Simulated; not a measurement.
## Electronic structure of ZnGaAsSe (interface cell) in real space

```xyz
12
Lattice="3.9833 0.0000 0.0000 -1.9916 3.4496 0.0000 11.9500 -6.8994 19.6366" Properties=species:S:1:pos:R:3 pbc="T T T"
Se    3.9832    0.0001    0.4919
Zn   -0.0001    2.2998    1.3477
Se    5.9749   -1.1499    3.7482
Zn    1.9916    1.1499    4.6066
Se    7.9666   -2.2998    7.0063
Zn    3.9833    0.0000    7.8796
As    9.9583   -3.4497   10.3000
Ga    5.9750   -1.1499   11.0974
As   11.9500   -4.5996   13.5830
Ga    7.9667   -2.2998   14.3803
As   13.9416   -5.7494   16.8688
Ga    9.9583   -3.4497   17.6541
```

These are results of an electronic-structure code, DFT PBEsol, scalar-relativistic, plane waves, PAW, not measurements.

Core electrons are frozen (PAW), and the valence fields are smoothed inside the atomic spheres.

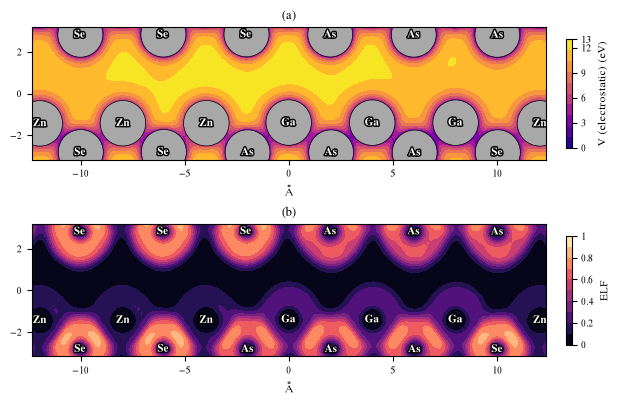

Figure 1. (a) electrostatic potential (local pseudopotential plus Hartree) felt by an electron; (b) ELF on the (110) plane of the calculation cell. Grey discs cover the atomic cores in the potential map.

What does the map show?

Answer.
- The section cuts through Se, Zn, As and Ga sites.
- Zn–Se (2.40 Å): the ELF is about 0.60 at the midpoint.
- Zn–As (2.42 Å): the ELF peaks at about 0.75 between the atoms, as expected for a shared electron pair.
- Ga–As (2.43 Å): the ELF peaks at about 0.80 between the atoms; a shared electron pair.
- Ga–Se (2.47 Å): the ELF is about 0.70 at the midpoint.
- Zn–Se (2.45 Å): the ELF is about 0.60 at the midpoint.
- Outside the cores the potential energy rises away from the atoms and is highest about 2.4 Å from the nearest atoms; its zero is arbitrary.

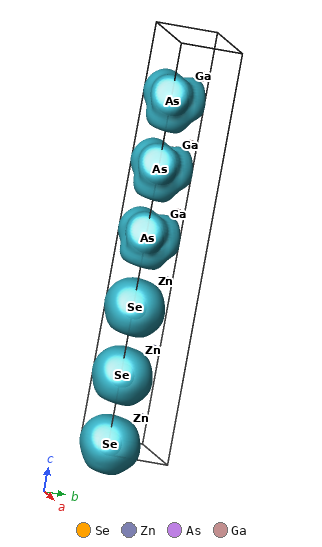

Figure 2. Isosurface of the ELF at 0.6 (cyan), seen slightly off an axis. Only the valence region is drawn (cores and ρ < 0.01 e/Å³ removed).

What do the ELF domains correspond to?

Answer. The ELF exceeds this value in three regions on As in which the atom's valence shell and bonds are merged, one region on Se in which the atom's valence shell and bonds are merged and two regions wrapped around Se (the valence shell of each), counted in one cell of 12 atoms. Any copies at cell faces, edges or corners count once.

Metal or insulator at this level of theory?

Answer. It is gapped, with a Kohn–Sham gap of 0.39 eV on the k-point mesh, an upper bound to the gap of this method.

Run time: a run of the PBEsol cell relaxation behind this (12 atoms in its input) took 9 min (wall time) on 2 threads of Intel Xeon Platinum 8259CL (Skylake/Cascade Lake), with a peak memory of 1.4 GiB. Launch command: `dft run input.yaml --threads 2 --pin off --max-ram 5120MiB --backend cpu --events-out ev --progress --plain --runs-dir out`. The host was shared, so the time is rough. The program was a development build.
